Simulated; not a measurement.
In5AgSe8

Input

```
crystal:
  lattice:
    - [5.7901538042, 0.0, 0.0]
    - [0.0, 5.7901538042, 0.0]
    - [0.0, 0.0, 11.6526463174]
  atoms:
    - { symbol: In, position: [0.0, 0.5, 0.256518148] }
    - { symbol: In, position: [0.5, 0.0, 0.743481852] }
    - { symbol: In, position: [0.0, 0.5, 0.743481852] }
    - { symbol: In, position: [0.5, 0.0, 0.256518148] }
    - { symbol: In, position: [0.5, 0.5, 0.0] }
    - { symbol: Ag, position: [0.0, 0.0, 0.5] }
    - { symbol: Se, position: [0.2229529339, 0.2229529339, 0.1115837687] }
    - { symbol: Se, position: [0.2229529339, 0.7770470661, 0.8884162313] }
    - { symbol: Se, position: [0.7770470661, 0.7770470661, 0.1115837687] }
    - { symbol: Se, position: [0.7770470661, 0.2229529339, 0.8884162313] }
    - { symbol: Se, position: [0.7233583946, 0.7233583946, 0.6121580599] }
    - { symbol: Se, position: [0.7233583946, 0.2766416054, 0.3878419401] }
    - { symbol: Se, position: [0.2766416054, 0.2766416054, 0.6121580599] }
    - { symbol: Se, position: [0.2766416054, 0.7233583946, 0.3878419401] }
basis:
  ecutwfc: 420
kpoints:
  mp_grid: { grid: [6, 6, 4] }
hamiltonian:
  xc: pbesol
scf:
  occupations: { method: gaussian, width: 0.01 }
output:
  forces: true
  stress: true
  eigenvalues: true
  write_density: true
  write_potential: true
  elf: true
  volumetric_format: npy
relax:
  adjacent_minimum: "off"
  f_tol: 0.005
  max_steps: 80
  cell: { stress_tol: 0.05 }
```

Run with:

```sh
dft run input.yaml --threads 8 --pin off --max-ram 22528MiB --backend cpu --events-out ev --progress --plain --runs-dir out
```

Below, planes, directions and counts refer to the conventional cell (a = 5.78 Å, b = 5.78 Å, c = 11.66 Å, α = 90.00°, β = 90.00°, γ = 90.00°).

The fields are those of the run's last geometry, not of the input's.

Space group P-42m.

Computed with an electronic-structure code, DFT PBEsol, scalar-relativistic, plane waves, PAW.

In a PAW calculation such maps are meaningful between the atoms, not at the nuclei.

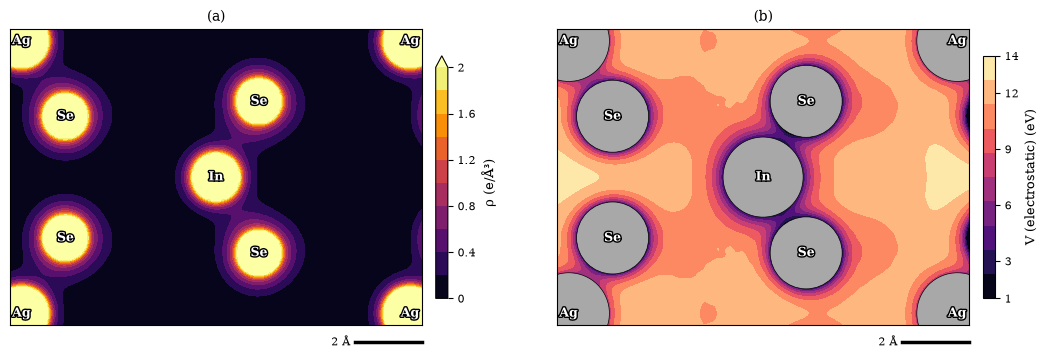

Figure 1. (a) valence charge density (pseudo); (b) electrostatic potential energy of an electron on the (11̄0) plane of the conventional cell. Grey discs cover the atomic cores in the potential map.

> What do the fields say about this system?

The plane passes through In, Ag and Se nuclei.
Ag–Se (2.62 Å): ρ at the midpoint is about 0.39 e/Å³.
In–Se (2.61 Å): ρ at the midpoint is about 0.42 e/Å³.
The density dies away to nearly zero in the voids.
Outside the cores the potential energy rises away from the atoms and is highest about 2.2 Å from the nearest atoms; its zero is arbitrary.

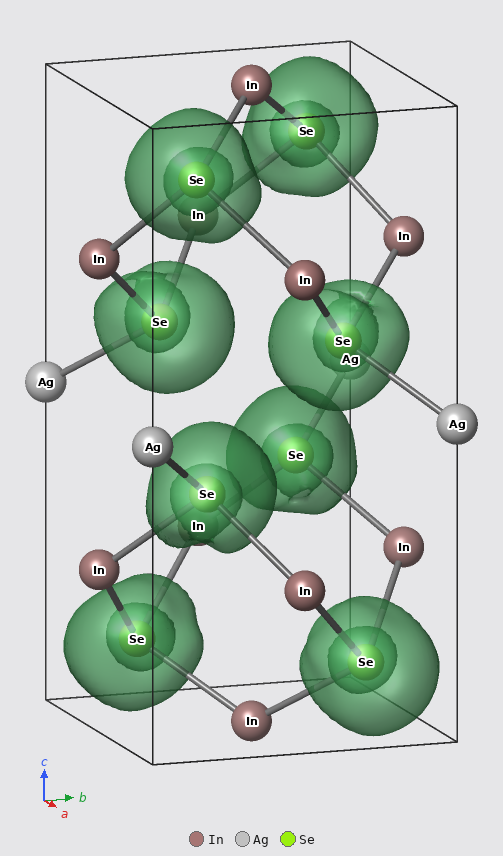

Figure 2. Isosurface of the electron localisation function at 0.7 (green), seen slightly off an axis. Core shells and regions of very low density are left out. Sticks mark near contacts.

> Identify the bonds, lone pairs and shells in this picture.

At this value the surface marks out eight regions wrapped around Se (the valence shell of each), counted in one cell of 14 atoms. Any copies at cell faces, edges or corners count once.


In–Se (2.56 Å): the ELF is about 0.50 at the midpoint. Ag–Se (2.62 Å): the ELF is about 0.30 at the midpoint and 0.15 at its lowest between the atoms.

The PBEsol cell relaxation behind this (14 atoms in its input) took 2.6 min on 8 threads of AMD EPYC (Zen 3), with a peak memory of 2.7 GiB. The host was shared with other jobs. The program was a development build.
